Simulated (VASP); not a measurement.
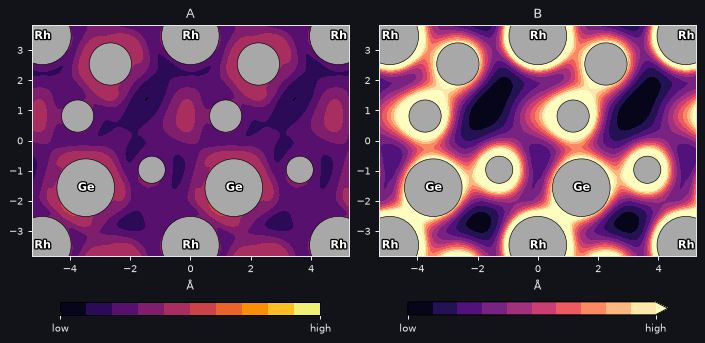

GeRh: 2 fields on the (011) plane of the conventional cell, with unlabelled colour scales. Grey discs cover the atomic cores.

Space group P1; a structure from a database of computed crystals, not necessarily the ambient phase; changed on purpose from its base cell (atoms moved at random by about 0.05 A); not relaxed (largest force 1.0 eV/Å); computed pressure about 5 GPa in this cell.

Computed with VASP, Kohn-Sham DFT of a periodic cell, PBE, VASP PAW PBE potentials, recommended.

> Match the panels to the quantities (electron localisation function and valence pseudo-density).

Panel A: electron localisation function. Panel B: valence pseudo-density. From the grid: Ge–Rh (2.39 Å): ρ at the midpoint is about 0.57 e/Å³; the ELF is about 0.40 at the midpoint.

Run time: the PBE single point behind this (8 atoms in its input) took 12 min of wall time on one MPI rank of Intel Xeon Platinum 8488C (Sapphire Rapids). Command: `mpirun -np 1 vasp_std > vasp.out`. The host was shared with other jobs, which can slow a run.
